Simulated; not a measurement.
Take the following structure.

```xyz
2
Lattice="4.6438 0.0000 0.0000 0.0000 2.8703 0.0000 -1.7269 0.0000 2.3713" Properties=species:S:1:pos:R:3 pbc="T T T"
Ir    0.0000    0.0000    0.0000
Ir    2.3219    1.4351    0.0000
```

Describe what this structure looks like.

The element is iridium. The structure has C2/m (No. 12) symmetry and a base-centred monoclinic lattice. The cell holds two atoms. Ir is coordinated by twelve Ir in a distorted cuboctahedral arrangement at 2.73 to 2.93 Å. The bonds build a three-dimensional framework.

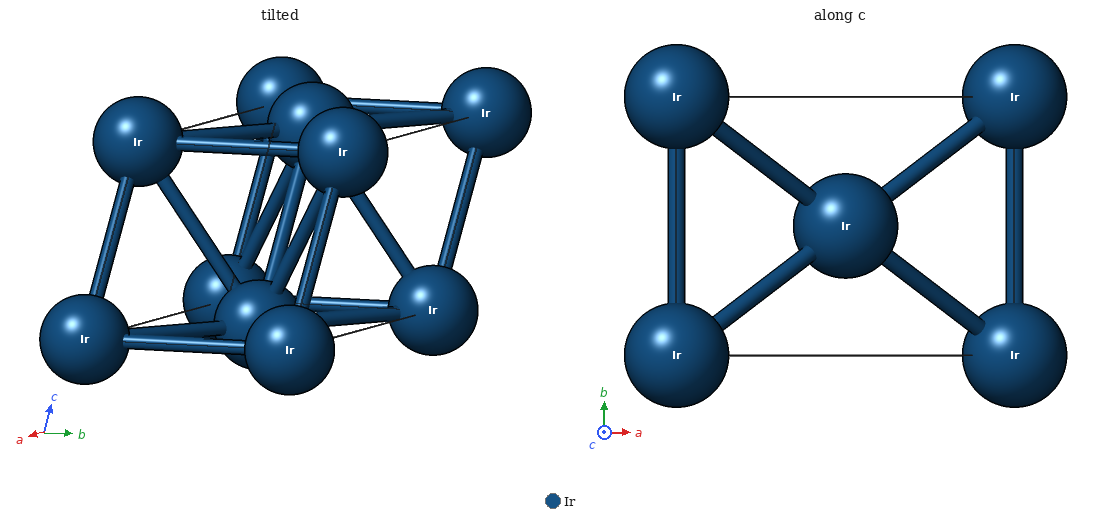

Ball-and-stick representation of a periodic structure, projected slightly off an axis and along the c axis. One conventional unit cell is framed, with atoms on its boundary repeated. Colours: iridium blue.

The structure comes from a structure as deposited in the Crystallography Open Database. The cell was then strained or its atoms displaced on purpose. The program was used for an electronic-structure calculation on it.

At this level of theory the cell isn't at rest (stretched, at -31 GPa), so its distances can differ from those at equilibrium, the more so the softer the solid.

Timing: the PBEsol single point behind this needed 19 s on one thread (processor not recorded). The command was `dft run input.yaml --threads 1 --pin off --max-ram 1331MiB --backend cpu --events-out ev --progress --plain --runs-dir out`. The program was a development build.
